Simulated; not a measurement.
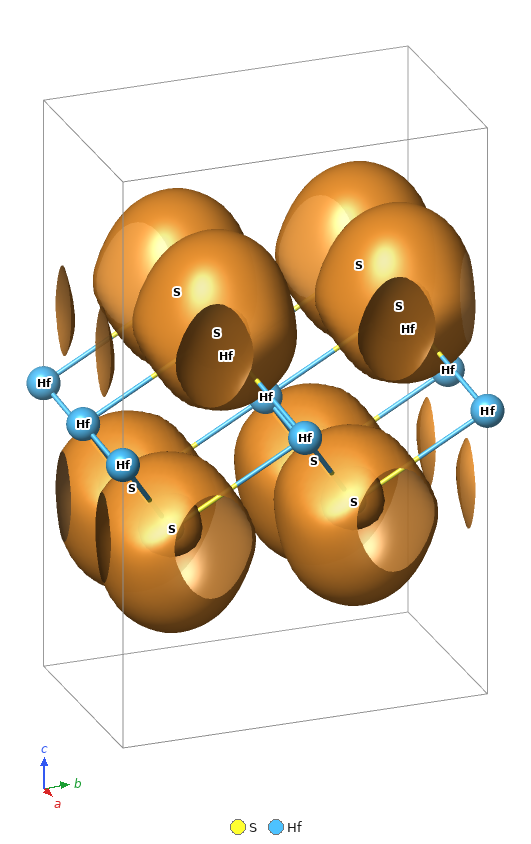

HfS2 (slab). Isosurface of the electron localisation function at 0.65 (orange), seen slightly off an axis. Only the valence region is drawn (cores and ρ < 0.01 e/Å³ removed). Sticks mark near contacts.

Changed on purpose from its base cell (strain along y +0.050, atoms relaxed).

Level of theory: DFT PBE+D3(BJ), scalar-relativistic, plane waves, PAW.

In a PAW calculation such maps are meaningful between the atoms, not at the nuclei.

```xyz
3
Lattice="3.6179 0.0000 0.0000 -1.8089 3.2898 0.0000 0.0000 0.0000 31.8256" Properties=species:S:1:pos:R:3 pbc="T T T"
S     1.8089    1.1157   14.4985
Hf    0.0000    0.0000   15.9128
S     0.0000    2.1741   17.3272
```

**What do the ELF domains correspond to?**

At this value the surface marks out two regions wrapped around S (the valence shell of each), counted in one cell of 3 atoms. Counts are for one cell; the picture repeats the cell along the surface. Along the contacts the grid gives the following. Hf–S (2.55 Å): the ELF peaks at about 0.85 in the valence shell of S, 0.8 Å from its nucleus, and is about 0.40 at the midpoint. Hf–S (2.59 Å): the ELF peaks at about 0.85 in the valence shell of S, 0.8 Å from its nucleus, and is about 0.40 at the midpoint.

**Does the calculation give a band gap?**

It is gapped, with a Kohn–Sham gap of 1.3 eV on the k-point mesh (the band edges may lie off the mesh, which would make the gap smaller).

A run of the PBE+D3(BJ) relaxation behind this (3 atoms in its input) took 4.8 min of wall time on one thread of Intel Xeon at 2.5 GHz (Skylake/Cascade Lake), with a peak memory of 0.71 GiB. Command: `dft run input.yaml --threads 1 --pin off --max-ram 2560MiB --backend cpu --events-out ev --progress --plain --runs-dir out`. The host was shared with other jobs. The program was a development build.
